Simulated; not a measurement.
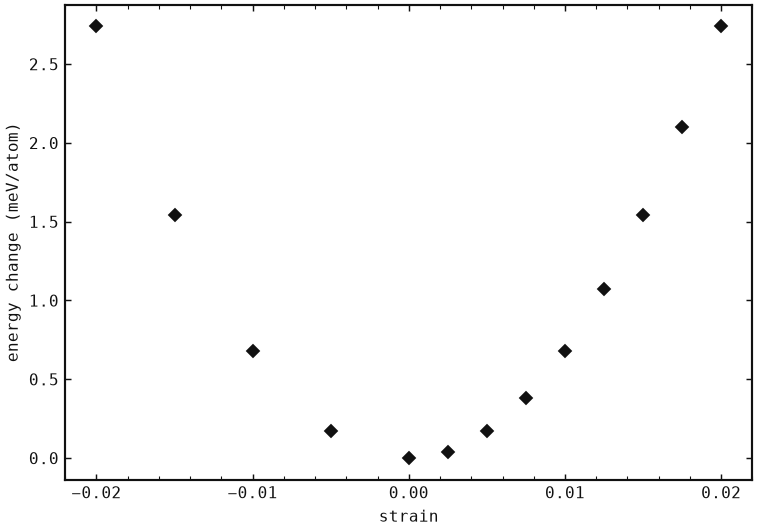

The plot gives the computed energy change against strain.

Computed with an electronic-structure code: homogeneous strain of a crystal along one Voigt pattern with engineering shear, fractional coordinates fixed, by plane-wave density functional theory with PAW datasets, free energies less that of the undisturbed cell, pressure positive in compression; scalar-relativistic. Level: r2SCAN, no spin polarisation.

### For which of these solids was it computed?
A. Pt, Im-3m (No. 229), 15.9 Å³/atom, strain pattern [0, 0, 0, 0, 0, 1]
B. SnO₂, P4_2/mnm (No. 136), 12.1 Å³/atom, strain pattern [1, 1, 0, 0, 0, 0]
C. Ti₃Si, P6_3/mmc (No. 194), 15.4 Å³/atom, strain pattern [0, 0, 1, 0, 0, 0]

A, Pt: energy change from 0.00 meV/atom to 2.74 meV/atom. The others give: Ti₃Si, energy change from 0 meV/atom to 155 meV/atom; SnO₂, energy change from 0 meV/atom to 141 meV/atom.

For Pt, limits of the calculation: reference crystal is not relaxed.

Cost: 24 of the runs behind this (r2SCAN single point) took 5.9 to 42 s of wall time each (median 29 s), on 1 to 2 threads of various Arm Neoverse and Intel Xeon processors. The hosts were shared, so the times are rough. The program was a development build.
